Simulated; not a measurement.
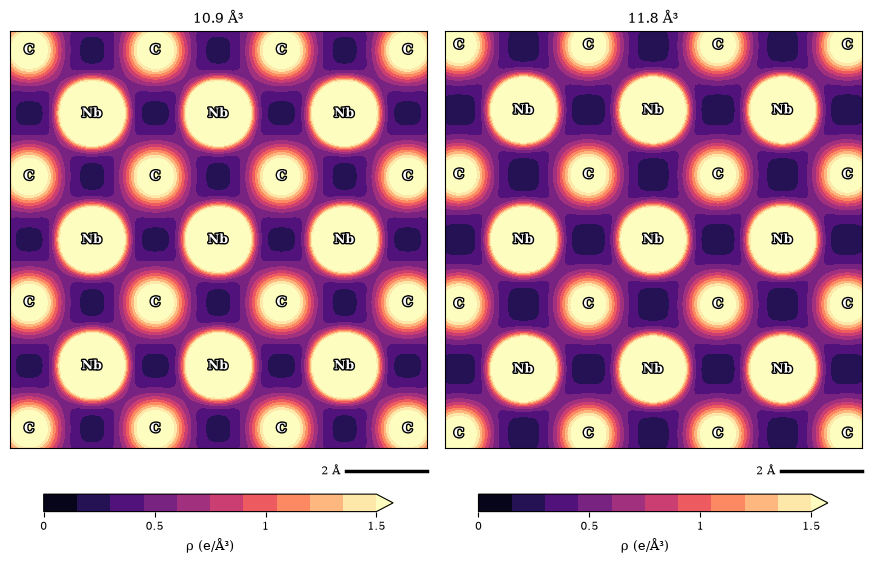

NbC. The valence pseudo-density of cells scaled evenly to different volumes (given per atom above each panel), on the (110) plane of each (indices in the axes of the cell below), at one length scale and on one colour scale.

Level of theory: Kohn-Sham DFT of a periodic cell, PBE0, built-in PAW.

The density is the valence pseudo-density of a PAW calculation; it isn't the true density close to the nuclei.

The largest cell:

```cif
data_structure
_symmetry_space_group_name_H-M 'P 1'
_symmetry_Int_Tables_number 1
_cell_length_a 3.2221
_cell_length_b 3.2221
_cell_length_c 3.2221
_cell_angle_alpha 60.000
_cell_angle_beta 60.000
_cell_angle_gamma 60.000
_cell_volume 23.65
loop_
_atom_site_label
_atom_site_type_symbol
_atom_site_fract_x
_atom_site_fract_y
_atom_site_fract_z
_atom_site_occupancy
Nb1 Nb 0.00000 0.00000 0.00000 1
C1 C 0.50000 0.50000 0.50000 1
```

| volume (Å³/atom) | Nb–C contact in the plane (Å) | ρ at its midpoint (e/Å³) | pressure (GPa) | 
| --- | --- | --- | --- |
| 10.93 | 2.220 | 0.583 | 2.8 | 
| 11.38 | 2.249 | ? | ? | 
| 11.83 | 2.278 | 0.521 | −20.1 | 

> Estimate the missing row, and compare with the calculation.

Over the known rows ln ρ falls by 1.94 per Å of Nb–C distance (the line through the two), which gives 0.551 e/Å³ at 2.249 Å; the calculation gives 0.550 e/Å³. For the pressure, a straight line in volume between the neighbouring rows gives −8.7 GPa; the calculation gives −9.8, lower because pressure rises ever faster on compression.

Cost: 3 timed runs behind this (PBE0 single point; inputs of 2 atoms) took 6.2 to 7.2 s of wall time each, on 2 threads of AMD EPYC 7B13 (Zen 3). Launch command: `dft run input.yaml --threads 2 --pin off --max-ram 5632MiB --backend cpu --events-out ev --progress --plain --runs-dir out`. The hosts were shared, and the program was a development build.
